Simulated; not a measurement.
Start from this file.

```
Gd Zn
1.0
     3.56910    0.00000    0.00000
     0.00000    3.56910    0.00000
     0.00000    0.00000    3.56910
Gd Zn
1 1
Direct
  0.00000 0.00000 0.00000
  0.50000 0.50000 0.50000
```

> Characterise the structure given above.

The formula is GdZn. The atoms follow space group Pm-3m (No. 221); the Bravais lattice is primitive cubic. It belongs to the family called caesium chloride (CsCl, B2) type. Cell content 1 Gd, 1 Zn; Z = 1. Each Gd atom is coordinated by eight Zn in a cubic arrangement at 3.09 Å. The coordination shell of Zn holds eight Gd in a cubic arrangement at 3.09 Å. The bonds build a three-dimensional framework.

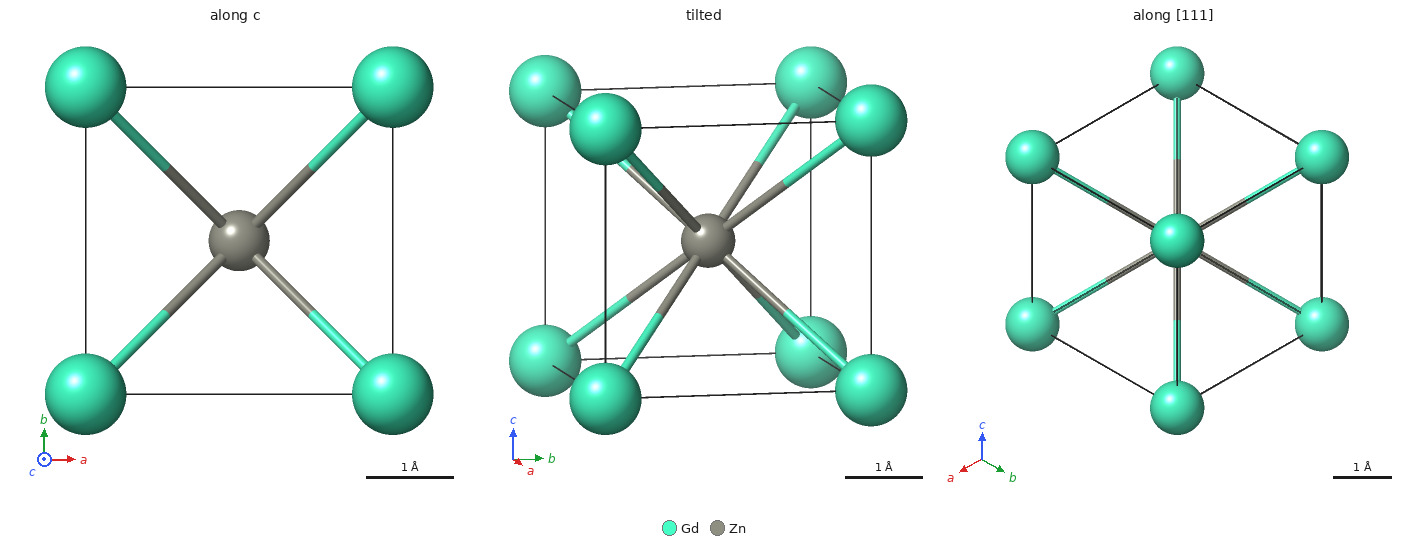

Drawn in the ball-and-stick manner and seen along the c axis, slightly off an axis and along [111]. One conventional unit cell is framed, with atoms on its boundary repeated. Colours: gadolinium teal, zinc grey.

The initial geometry was a structure as deposited in the Crystallography Open Database. The cell was then strained or its atoms displaced on purpose. It went into a calculation with the program.

At this level of theory the cell isn't at rest (stretched, at -5 GPa), so its distances can differ from those at equilibrium, the more so the softer the solid.

Run time: the run behind this (2 atoms in its input) took 3.5 s (wall time) on one thread of Arm Neoverse V2, with a peak memory of 0.34 GiB. Launch command: `dft run input.yaml --threads 1 --pin off --max-ram 3072MiB --backend cpu --events-out ev --progress --plain --runs-dir out`. The host was shared, and the program was a development build.
